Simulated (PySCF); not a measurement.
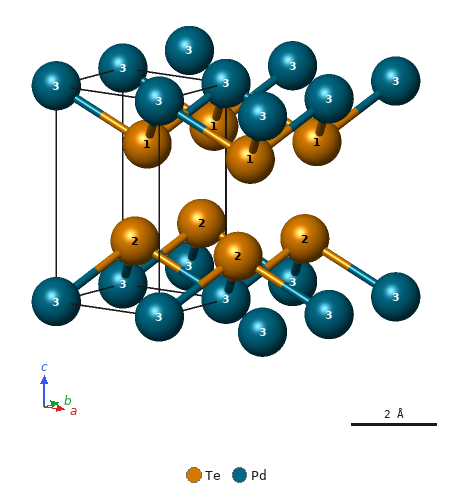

**Figure 1.** The structure (ball-and-stick view of the cell of the calculation, repeated 2 × 2 × 1, seen slightly off an axis; atoms are numbered from 1 in the order of the input). An atom can appear more than once, as a periodic image. Near neighbours in the periodic cell (some may lie outside the picture): Te has 3 Pd at 2.66 Å; Pd has 6 Te at 2.66 Å.

## Density-of-states run of PdTe2 (part 1 of 2)

The run: density-of-states run of PdTe2 (3 atoms in the cell). Method and program: Kohn-Sham DFT of a periodic cell in Gaussian orbitals, PBEsol, DZVP-MOLOPT-SR/GTH-PBE, no spin polarisation (PySCF 2.14.0).

The structure derives from an entry of the Crystallography Open Database.

The input
```python
import json
import numpy as np
from pyscf.pbc import gto, scf, dft, df

cell = gto.Cell()
cell.a = '''
  4.0365000000    0.0000000000    0.0000000000
 -2.0182500000    3.4957115424    0.0000000000
  0.0000000000    0.0000000000    5.1262000000'''
cell.atom = '''
Te   2.0182500002    1.1652371807    3.8446500000
Te  -0.0000000002    2.3304743617    1.2815500000
Pd   0.0000000000    0.0000000000    0.0000000000'''
cell.unit = 'A'
cell.basis = {'Pd': 'DZVP-MOLOPT-SR-GTH-q18', 'Te': 'DZVP-MOLOPT-SR-GTH-q6'}
cell.pseudo = {'Pd': 'GTH-PBE-q18', 'Te': 'GTH-PBE-q6'}
cell.ke_cutoff = 102  # hartree
cell.exp_to_discard = 0.02
cell.precision = 1e-08
cell.space_group_symmetry = True
cell.symmorphic = False
cell.max_memory = 5880  # MB
cell.verbose = 4
cell.build()

res = {}
kpts = cell.make_kpts([8, 8, 5], space_group_symmetry=True, time_reversal_symmetry=True)
cell.space_group_symmetry = False  # the mesh holds the operations; no search on the supercells of the integral code
mf = dft.KRKS(cell, kpts, xc='pbesol')
mf = mf.multigrid_numint()
mf = mf.smearing(sigma=0.00183747, method='fermi')  # hartree
mf.conv_tol = 1e-07
mf.max_cycle = 60

mf.kernel()
res.update(converged=bool(mf.converged), e_tot=mf.e_tot, nelec=cell.nelectron, nao=cell.nao, mesh=list(map(int, cell.mesh)), a=cell.lattice_vectors().tolist(), coords=cell.atom_coords().tolist(),
           mo_energy=[np.real(x).tolist() for x in mf.mo_energy], mo_occ=[np.real(x).tolist() for x in mf.mo_occ])
res.update(e_free=mf.e_free, e_zero=mf.e_zero)
res.update(kpts=kpts.kpts_scaled_ibz.tolist(), weights=kpts.weights_ibz.tolist())
res['parts'] = {k: float(np.real(v)) for k, v in mf.scf_summary.items() if np.isscalar(v)}
json.dump(res, open('results.json', 'w'))
if not mf.converged:
    raise SystemExit('SCF not converged')

print('levels (eV)')
for i, kp in enumerate(res['kpts'][:40]):
    print('k %7.4f %7.4f %7.4f  ' % tuple(kp), ' '.join('%.3f' % (x * 27.211386) for x in res['mo_energy'][i][:20]))

mf = mf.to_khf()  # unfold to the whole mesh
kpts = mf.kpts
# Mulliken populations
dm, s = np.asarray(mf.make_rdm1()), np.asarray(mf.get_ovlp())
sites = cell.aoslice_by_atom()[:, 2:]
tot = np.einsum('kij,kji->i', dm, s).real / len(kpts)
res['mulliken'] = [cell.atom_charge(i) - tot[a0:a1].sum() for i, (a0, a1) in enumerate(sites)]
print('Mulliken charges', np.round(res['mulliken'], 5))

# density of states, Gaussians of 0.15 eV
e = np.asarray(mf.mo_energy).real.reshape(1, -1) * 27.211386
ef = mf.get_fermi()
ef = np.max(ef) * 27.211386
x = np.arange(-15, 10.01, 0.1) + round(ef, 1)
dos = np.exp(-((x[:, None, None] - e) / 0.15) ** 2 / 2).sum(-1).T / (0.15 * np.sqrt(2 * np.pi) * len(kpts)) * 2
res.update(dos_e=x.tolist(), dos=dos.tolist())
for a, b in zip(x[::5], dos.T[::5]):
    print('%8.2f' % a, ' '.join('%9.4f' % y for y in b))

# density on a uniform mesh
grids = dft.gen_grid.UniformGrids(cell)
grids.mesh = [23, 23, 27]
grids.build()
ni = dft.numint.KNumInt()
rho = [ni.get_rho(cell, x, grids, kpts) for x in [dm]]
np.save('rho.npy', np.reshape(rho, (-1, *grids.mesh)))
res['done'] = True
json.dump(res, open('results.json', 'w'))
```

Hardware: 4 threads of AMD EPYC (Zen 3), 189 GiB of memory available, shared host.

Launch command:
```bash
OMP_NUM_THREADS=4 python -u run.py > log
```

The program's output
```
Discarded 0 diffused primitive functions, 0 contracted functions

PySCF version 2.14.0

[INPUT] verbose = 4
[INPUT] num. atoms = 3
[INPUT] num. electrons = 30
[INPUT] charge = 0
[INPUT] spin (= nelec alpha-beta = 2S) = 0
[INPUT] symmetry False subgroup None
[INPUT] Mole.unit = A
[INPUT] Symbol           X                Y                Z      unit          X                Y                Z       unit  Magmom
[INPUT]  1 Te     2.018250000200   1.165237180700   3.844650000000 AA    3.813939751281   2.201979141683   7.265335544809 Bohr   0.0
[INPUT]  2 Te    -0.000000000200   2.330474361700   1.281550000000 AA   -0.000000000378   4.403958283934   2.421778514936 Bohr   0.0
[INPUT]  3 Pd     0.000000000000   0.000000000000   0.000000000000 AA    0.000000000000   0.000000000000   0.000000000000 Bohr   0.0

nuclear repulsion = -86.076496368844
number of shells = 10
number of NR pGTOs = 186
number of NR cGTOs = 51
basis = {'Pd': 'DZVP-MOLOPT-SR-GTH-q18', 'Te': 'DZVP-MOLOPT-SR-GTH-q6'}
ecp = {}
lattice vectors  a1 [7.627879502, 0.000000000, 0.000000000]
                 a2 [-3.813939751, 6.605937426, 0.000000000]
                 a3 [0.000000000, 0.000000000, 9.687114060]
dimension = 3
low_dim_ft_type = None
Cell volume = 488.127
exp_to_discard = 0.02
rcut = 26.604768384331635 (nimgs = [5 5 3])
precision = 1e-08
pseudo = {'Pd': 'GTH-PBE-q18', 'Te': 'GTH-PBE-q6'}
ke_cutoff = 102
    = [37 37 47] mesh (64343 PWs)
[Cell] Point group symbol:  -3m
time reversal: False
k-points in IBZ                         weights
  0:  0.000000,  0.000000,  0.000000    1/320
  1:  0.000000,  0.000000,  0.600000    2/320
  2:  0.000000,  0.000000,  0.800000    2/320
  3:  0.500000,  0.500000,  0.000000    3/320
  4:  0.500000,  0.500000,  0.600000    6/320
  5:  0.500000,  0.500000,  0.800000    6/320
  6:  0.625000,  0.375000,  0.000000    6/320
  7:  0.625000,  0.375000,  0.200000    6/320
  8:  0.625000,  0.375000,  0.400000    6/320
  9:  0.625000,  0.375000,  0.600000    6/320
 10:  0.625000,  0.375000,  0.800000    6/320
 11:  0.750000,  0.250000,  0.000000    6/320
 12:  0.750000,  0.250000,  0.200000    6/320
 13:  0.750000,  0.250000,  0.400000    6/320
 14:  0.750000,  0.250000,  0.600000    6/320
 15:  0.750000,  0.250000,  0.800000    6/320
 16:  0.750000,  0.625000,  0.000000    6/320
 17:  0.750000,  0.625000,  0.600000    12/320
 18:  0.750000,  0.625000,  0.800000    12/320
 19:  0.750000,  0.750000,  0.000000    6/320
 20:  0.750000,  0.750000,  0.600000    12/320
 21:  0.750000,  0.750000,  0.800000    12/320
 22:  0.875000,  0.125000,  0.000000    6/320
 23:  0.875000,  0.125000,  0.200000    6/320
 24:  0.875000,  0.125000,  0.400000    6/320
 25:  0.875000,  0.125000,  0.600000    6/320
 26:  0.875000,  0.125000,  0.800000    6/320
 27:  0.875000,  0.625000,  0.000000    12/320
 28:  0.875000,  0.625000,  0.200000    12/320
 29:  0.875000,  0.625000,  0.400000    12/320
 30:  0.875000,  0.625000,  0.600000    12/320
 31:  0.875000,  0.625000,  0.800000    12/320
 32:  0.875000,  0.750000,  0.000000    12/320
 33:  0.875000,  0.750000,  0.200000    12/320
 34:  0.875000,  0.750000,  0.400000    12/320
 35:  0.875000,  0.750000,  0.600000    12/320
 36:  0.875000,  0.750000,  0.800000    12/320
 37:  0.875000,  0.875000,  0.000000    6/320
 38:  0.875000,  0.875000,  0.600000    12/320
 39:  0.875000,  0.875000,  0.800000    12/320

******** <class 'pyscf.pbc.scf.smearing.SmearingKsymAdaptedKRKS'> ********
method = SmearingKsymAdaptedKRKS
initial guess = minao
damping factor = 0
level_shift factor = 0
DIIS = <class 'pyscf.scf.diis.CDIIS'>
diis_start_cycle = 1
diis_space = 8
diis_damp = 0
SCF conv_tol = 1e-07
SCF conv_tol_grad = None
SCF max_cycles = 60
direct_scf = True
direct_scf_tol = 1e-13

******** PBC SCF flags ********
N kpts (BZ) = 320
N kpts (IBZ) = 40
Exchange divergence treatment (exxdiv) = ewald
    madelung (= occupied orbital energy shift) = 0.052689609905092194
    Total energy shift due to Ewald probe charge = -1/2 * Nelec*madelung = -0.790344148576
DF object = <pyscf.pbc.df.fft.FFTDF object>
XC functionals = pbesol
small_rho_cutoff = 0
Uniform grid, mesh = [37 37 47]
Set gradient conv threshold to 0.000316228
nelec by numeric integration = 30.000000000001144
init E= -143.616401111432
    sigma = 0.00183747  Optimized mu = 0.465704241464  entropy = 0.0332871961698
nelec by numeric integration = 30.000000000012854
    Total E(T) = -142.354320788468  Free energy = -142.354381952692  E0 = -142.35435137058
cycle= 1 E= -142.354320788468  delta_E= 1.26  |g|= 10.5  |ddm|= 25.7
    sigma = 0.00183747  Optimized mu = 0.3827835229  entropy = 0.117193133867
nelec by numeric integration = 29.999999999990568
    Total E(T) = -139.471792352501  Free energy = -139.472007691368  E0 = -139.471900021935
cycle= 2 E= -139.471792352501  delta_E= 2.88  |g|= 19.8  |ddm|= 54.1
    sigma = 0.00183747  Optimized mu = 0.395912511522  entropy = 0.28954257668
nelec by numeric integration = 30.000000000009095
    Total E(T) = -143.36911142568  Free energy = -143.369643451478  E0 = -143.369377438579
cycle= 3 E= -143.36911142568  delta_E= -3.9  |g|= 2.41  |ddm|= 47.5
    sigma = 0.00183747  Optimized mu = 0.394773728128  entropy = 0.320702226188
nelec by numeric integration = 30.000000000029402
    Total E(T) = -143.368265966299  Free energy = -143.368855247018  E0 = -143.368560606659
cycle= 4 E= -143.368265966299  delta_E= 0.000845  |g|= 2.24  |ddm|= 9.76
    sigma = 0.00183747  Optimized mu = 0.395717381229  entropy = 0.299532388398
nelec by numeric integration = 30.00000000001914
    Total E(T) = -143.43610730584  Free energy = -143.436657687618  E0 = -143.436382496729
cycle= 5 E= -143.43610730584  delta_E= -0.0678  |g|= 0.151  |ddm|= 5.62
    sigma = 0.00183747  Optimized mu = 0.394219778987  entropy = 0.299715484901
nelec by numeric integration = 30.000000000019643
    Total E(T) = -143.436322656663  Free energy = -143.436873374875  E0 = -143.436598015769
cycle= 6 E= -143.436322656663  delta_E= -0.000215  |g|= 0.0326  |ddm|= 0.267
    sigma = 0.00183747  Optimized mu = 0.39428196097  entropy = 0.300375938809
nelec by numeric integration = 30.00000000001974
    Total E(T) = -143.43633124701  Free energy = -143.436883178786  E0 = -143.436607212898
cycle= 7 E= -143.43633124701  delta_E= -8.59e-06  |g|= 0.00736  |ddm|= 0.0944
    sigma = 0.00183747  Optimized mu = 0.394275585482  entropy = 0.300253944084
nelec by numeric integration = 30.000000000019746
    Total E(T) = -143.436332142351  Free energy = -143.436883849966  E0 = -143.436607996158
cycle= 8 E= -143.436332142351  delta_E= -8.95e-07  |g|= 0.000532  |ddm|= 0.0207
    sigma = 0.00183747  Optimized mu = 0.394274401861  entropy = 0.300261248165
nelec by numeric integration = 30.00000000001973
    Total E(T) = -143.436332131693  Free energy = -143.436883852729  E0 = -143.436607992211
cycle= 9 E= -143.436332131693  delta_E= 1.07e-08  |g|= 6.46e-05  |ddm|= 0.00111
    sigma = 0.00183747  Optimized mu = 0.394272963699  entropy = 0.300263823155
```

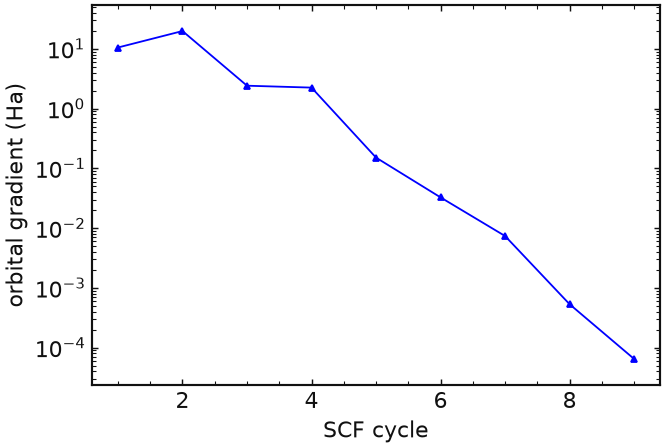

**Figure 2.** Convergence of the self-consistent field: orbital gradient against the SCF cycle. The residual falls almost steadily, with no more than small rises.

```
nelec by numeric integration = 30.00000000001973
    Total E(T) = -143.4363321262  Free energy = -143.436883851968  E0 = -143.436607989084
Extra cycle  E= -143.4363321262  delta_E= 5.49e-09  |g|= 0.00029  |ddm|= 0.000691
converged SCF energy = -143.4363321262
levels (eV)
k  0.0000  0.0000  0.0000   -79.155 -40.773 -40.773 -40.614 -3.029 0.434 4.374 5.179 5.179 7.035 7.035 8.346 10.493 10.493 11.567 11.567 12.569 14.503 17.151 17.593
k  0.0000  0.0000  0.6000   -79.155 -40.774 -40.773 -40.614 -2.374 -1.118 5.248 5.248 6.249 7.001 7.001 8.637 9.920 9.920 10.195 12.530 12.530 15.539 16.291 16.291
k  0.0000  0.0000  0.8000   -79.155 -40.773 -40.773 -40.614 -2.857 -0.152 5.097 5.205 5.205 7.021 7.021 8.399 10.223 10.223 11.675 11.964 11.964 14.822 16.997 16.997
k  0.5000  0.5000  0.0000   -79.155 -40.778 -40.775 -40.613 -1.263 -0.713 4.633 5.879 6.147 7.139 7.225 7.342 7.409 7.682 8.207 10.836 13.142 14.655 17.170 17.180
k  0.5000  0.5000  0.6000   -79.154 -40.778 -40.775 -40.613 -1.026 -0.734 4.030 5.200 5.655 6.732 7.203 7.342 7.663 8.246 10.083 11.296 12.085 15.740 16.714 18.878
k  0.5000  0.5000  0.8000   -79.155 -40.778 -40.775 -40.613 -1.187 -0.708 4.376 5.742 5.781 6.953 7.207 7.337 7.604 7.713 8.946 11.638 12.348 14.860 16.291 18.400
k  0.6250  0.3750  0.0000   -79.155 -40.778 -40.774 -40.613 -1.777 -0.324 5.034 5.772 5.816 6.456 6.907 7.529 7.980 8.039 8.853 11.258 13.023 14.807 17.415 17.522
k  0.6250  0.3750  0.2000   -79.155 -40.778 -40.774 -40.613 -1.601 -0.531 4.825 5.794 5.863 6.606 6.833 7.482 8.024 8.187 8.386 12.463 12.541 15.273 16.366 18.147
```
